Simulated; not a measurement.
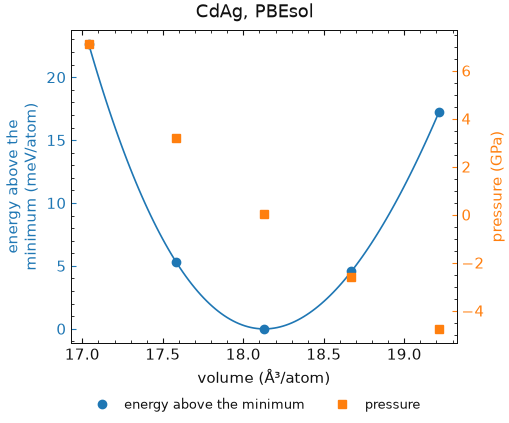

The picture above shows the energy above the minimum and pressure against volume for CdAg, space group Pm-3m (No. 221).

Starting cell:
```yaml
crystal:
  lattice:
    - [3.30974, 0.00000, 0.00000]
    - [0.00000, 3.30974, 0.00000]
    - [0.00000, 0.00000, 3.30974]
  atoms:
    - { symbol: Cd, position: [0.50000, 0.50000, 0.50000] }
    - { symbol: Ag, position: [0.00000, 0.00000, 0.00000] }
```

Method: third-order Birch-Murnaghan fit to density functional energies at scaled volumes of the given relaxed cell, shape and atoms relaxed at each volume (as far as symmetry leaves them free); energies count from the fitted minimum; plane waves with PAW datasets, Γ-centred k mesh. Level: PBEsol, no spin polarisation.

wave cutoff 420 eV; k mesh 12×12×12; occupations Gaussian; smearing width 0.1 eV.

Q: How stiff is the solid, and where is its volume at rest?

A: A third-order Birch–Murnaghan fit gives V0 = 18.13 Å³/atom, B0 = 96.6 GPa and B′ = 5.6.

Q: What does the pressure do across the range?

A: It falls from 7.10 GPa at volume 17.040 Å³/atom to −4.76 GPa at 19.216 Å³/atom, and changes sign near 18.13 Å³/atom.

The computed values:

```tsv
volume (Å³/atom)	energy above the minimum (meV/atom)	pressure (GPa)
17.040	22.6	7.10
17.584	5.3	3.21
18.128	0.0	0.01
18.672	4.6	-2.61
19.216	17.2	-4.76
```

Wall time of the runs with 2 atoms in the input, where recorded: PBEsol single point (4 runs), 3.3 to 3.5 s each on one thread of Arm Neoverse V1; PBEsol cell relaxation, 16 s on one thread of Arm Neoverse V2. This isn't a like-for-like benchmark. The hosts were shared, so the times are rough. The program was a development build.
